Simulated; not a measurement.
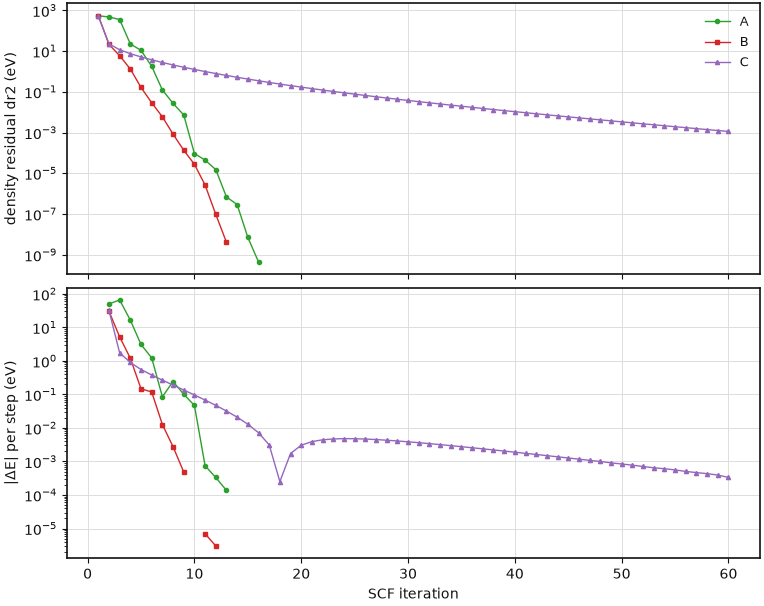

Several SCF runs on one cell, each with SCF settings of its own.
MnF2 (P4_2/mnm, 6 atoms in the cell); the program, DFT, PBE, PAW, plane waves, scalar-relativistic; cutoff 420 eV, 5×5×6 k-mesh, Fermi–Dirac smearing of 0.1 eV, collinear spins.

A: Broyden, beta 0.3, history 2, no preconditioner
B: default SCF settings
C: linear mixing, beta 0.05, no preconditioner

> How did each run end?

Run B converged in 13 iterations. Run A converged in 16 iterations. Run C stopped unconverged after 60 (slow but unfinished convergence).

> Which setting needs the fewest iterations here?

Run B (default SCF settings), with 13 against 16 for the next.

The converged runs agree in energy within 1 meV per atom.

Cost: 3 timed runs behind this (inputs of 6 atoms; 1 unconverged or failed) lasted 8.2 to 14 s of wall time each, on 2 threads of Arm Neoverse V2. The hosts were shared with other jobs. The program was a development build.
